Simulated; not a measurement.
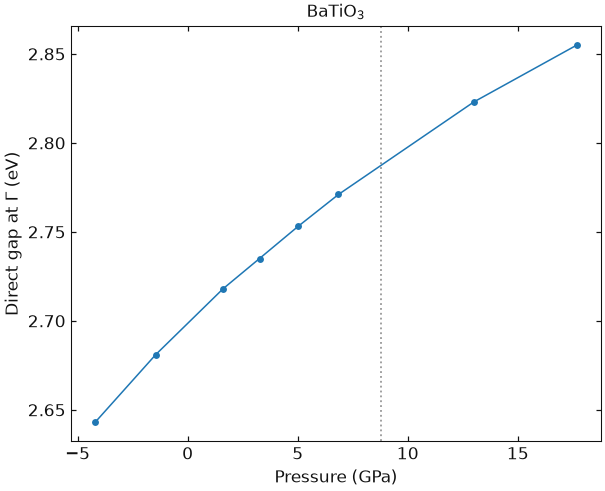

Direct gap at Γ. One run is left out (dotted line).

System: BaTiO3, space group R3m (No. 160), 5 atoms in the primitive cell. The cell is scaled at fixed shape and fractional positions. At 12.84 Å³/atom, a = 5.655 Å, c = 6.953 Å (hexagonal axes). Computed with an electronic-structure code: PBE, built-in PAW set, no spin polarisation, no spin-orbit coupling, 9×9×9 k mesh, 420 eV cutoff, Fermi-Dirac smearing of 0.05 eV.

```csv
pressure,Γ (eV),volume (Å³/atom)
−4.2 GPa,2.64,13.61
−1.5 GPa,2.68,13.35
1.6 GPa,2.72,13.10
3.3 GPa,2.73,12.97
5.0 GPa,2.75,12.84
6.9 GPa,2.77,12.71
13.0 GPa,2.82,12.33
17.7 GPa,2.85,12.07
```

### Fill in the row for 8.8 GPa.

A fit through the other points gives 2.79 eV at Γ (a parabola). The run itself gives 2.79 eV, within 0.01 eV of the estimate.

### What is the pressure coefficient?

A straight line through the points has a slope of +10 at Γ (meV per GPa).

The smallest gap over all k points computed is 2.29, 2.34, 2.39, 2.42, 2.44, 2.47, 2.50, 2.55 and 2.61 eV in turn; it lies up to 0.36 eV under the lowest value plotted. LDA, GGA and most meta-GGA functionals understate gaps. A mesh with an odd division misses points of the zone boundary, where a smaller gap can lie.

Cost: 9 timed runs behind this (inputs of 5 atoms) took 9.1 to 28 s of wall time each (median 9.6 s), on 2 threads of Arm Neoverse V1 or Arm Neoverse V2. Launch command: `dft run input.yaml --threads 2 --pin off --max-ram 6144MiB --backend cpu --events-out ev --progress --plain --runs-dir out`. The hosts were shared, and the program was a development build.
